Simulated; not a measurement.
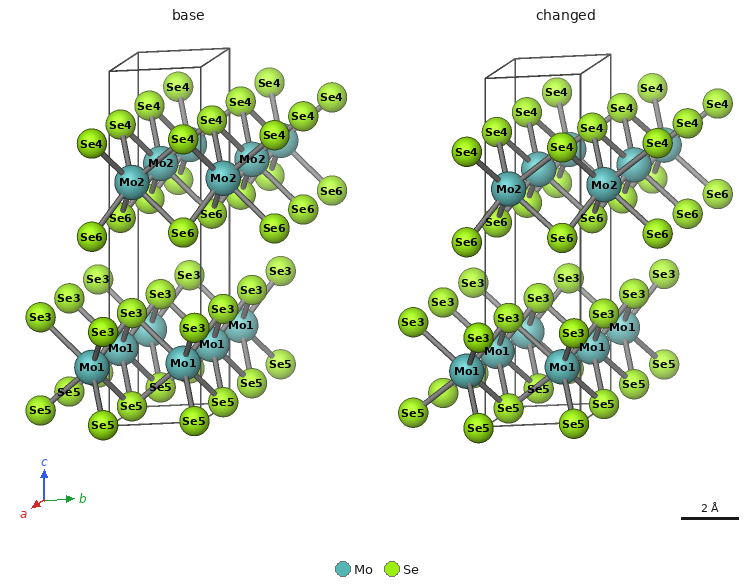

Left: a crystal of MoSe2 (set up in P6_3/mmc). Right: the same structure after one change, at the same scale. A ball-and-stick model of the cell of the calculation, repeated 3 × 2 × 1 with one cell outlined, seen slightly off an axis.

Theory: DFT PBE+D3(BJ), scalar-relativistic, plane waves, PAW. Settings: plane-wave cutoff 420 eV; k-point mesh 9 × 9 × 2; occupations gaussian; smearing width 0.02 eV; no spin polarisation.

What distinguishes the right structure from the left one?

Answer. Biaxial strain in the a–b plane, +4.5 %, is applied. The c axis and the atoms are relaxed.

What does the change do?

Answer. It costs 50.5 meV per atom. Pressure: 0.0 GPa before, −5.7 GPa after. The principal stresses (compression positive) are 0.0 GPa along c and −8.5 GPa across it. The gap on the k-mesh goes from 0.85 to 0.44 eV. The volume changes by +7.3 %, with a = b 3.277 → 3.425 Å (+4.5 %), c 12.738 → 12.512 Å (−1.8 %). The largest moves relative to the cell, 0.020 Å, are those of Se3, Se4, Se5 and Se6. Se3 goes along −c. Mo stays in place. Among the bonded contacts that change: Mo–Se 2.526 → 2.559 Å. The space group stays P6_3/mmc (No. 194).

Wall times with 6 atoms in the input, where recorded: PBE+D3(BJ) single point, 12 s on one thread of Intel Xeon Platinum 8259CL (Skylake/Cascade Lake); PBE+D3(BJ) cell relaxation, 53 s on one thread (processor not recorded). Each time covers all that its run computed. Some hosts were shared, so the times are rough. The program was a development build.
